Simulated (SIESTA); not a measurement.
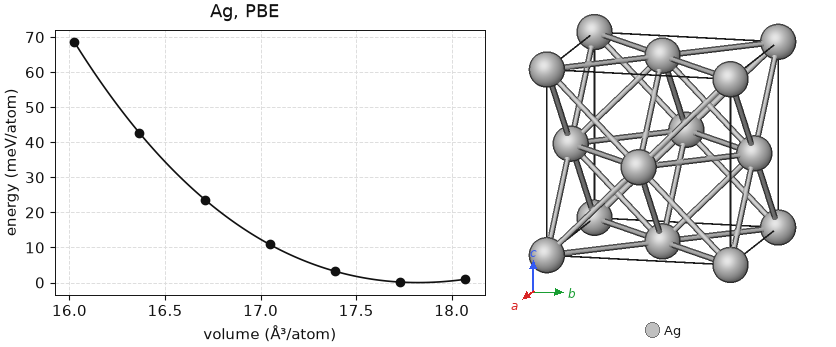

The picture above shows the energy against volume for Ag, space group Fm-3m (No. 225). The conventional cell is drawn beside the plot.

Starting cell:
```yaml
crystal:
  lattice:
    - [0.00000, 2.04275, 2.04275]
    - [2.04275, 0.00000, 2.04275]
    - [2.04275, 2.04275, 0.00000]
  atoms:
    - { symbol: Ag, position: [0.00000, 0.00000, 0.00000] }
```

How it was computed, with SIESTA 5.4.2: DFT in numerical atomic orbitals with pseudopotentials, no spin polarisation; energies at scaled volumes of the given cell, shape and fractions fixed, counted from the fit's minimum, third-order Birch-Murnaghan fit. Level: PBE.

k mesh 11×11×11; occupations Fermi–Dirac; smearing width 0.05 eV; potentials PseudoDojo 0.4 standard, converted to PSML, two zetas on semicore shells; program settings basis DZP, mesh cutoff 800 Ry.

From this curve and the settings, what does the calculation give for the pressure at the same points?

The pressure falls from 13.88 GPa at volume 16.03 Å³/atom to −1.28 GPa at 18.07 Å³/atom, and changes sign near 17.82 Å³/atom.

| volume (Å³/atom) | pressure (GPa) |
| --- | --- |
| 16.03 | 13.88 |
| 16.37 | 10.52 |
| 16.71 | 7.56 |
| 17.05 | 4.77 |
| 17.39 | 2.55 |
| 17.73 | 0.48 |
| 18.07 | −1.28 |

Caveats: mulliken charges mean little with such far-reaching orbitals; short basis over semicore shells.

Timing: the PBE equation of state behind this needed 1.9 min of wall time on one thread of Intel Xeon 6975P-C (Granite Rapids). The host was shared with other jobs, which can slow a run.
